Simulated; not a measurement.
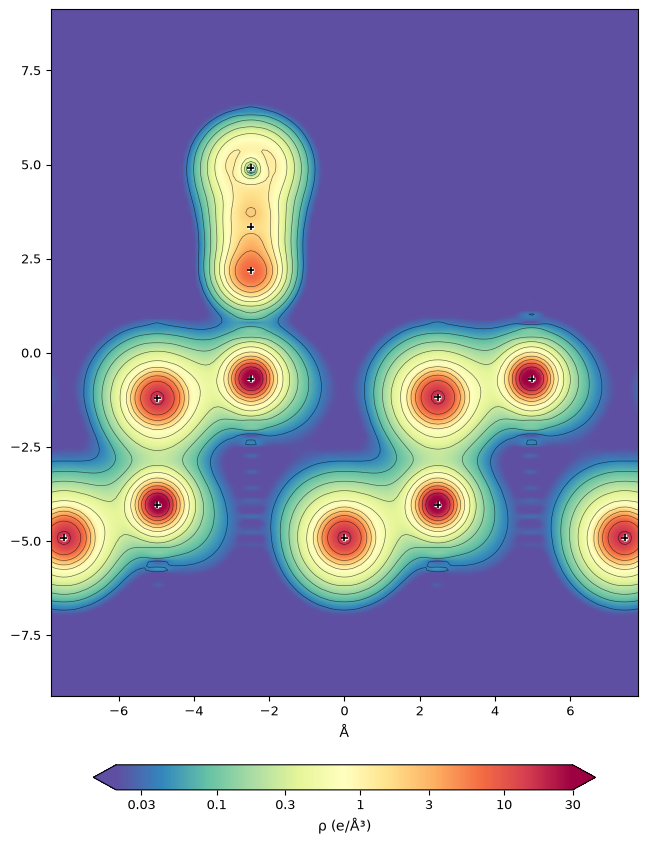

The valence electron density on a plane through atoms (crosses mark nuclei in the plane).

All numbers below come from an electronic-structure code, DFT PBE+D3(BJ), scalar-relativistic, plane waves, PAW.

Candidates:
A. Al$_{16}$HCCl$_{3}$ (slab), a = 5.63 Å, b = 5.63 Å, c = 26.72 Å, α = 90.00°, β = 90.00°, γ = 90.00°. 
B. Ta, a = 3.28 Å, b = 3.28 Å, c = 3.28 Å, α = 90.00°, β = 90.00°, γ = 90.00°. Space group Im-3m; computed without spin polarisation.
C. Zn$_{8}$Te$_{8}$CSO (slab), a = 8.60 Å, b = 8.60 Å, c = 25.24 Å, α = 90.00°, β = 90.00°, γ = 120.00°. Relaxed with some atoms held in place (force components of up to 0.4 eV/Å remain on those).

### Which system is this?

Candidate C: Zn$_{8}$Te$_{8}$CSO on the (110) plane of the calculation cell, a cut from vacuum to vacuum, which holds Te, Zn, O, C and S. C–O (1.17 Å): the density is about 3.6 e/Å³ at the midpoint. C–S (1.57 Å): ρ at the midpoint is about 1.7 e/Å³.

Time and hardware: 3 timed runs behind this took 3.4 to 56 s of wall time each, on 2 to 4 threads of Arm Neoverse V1 or Arm Neoverse V2. The hosts were shared with other jobs. The program was a development build.
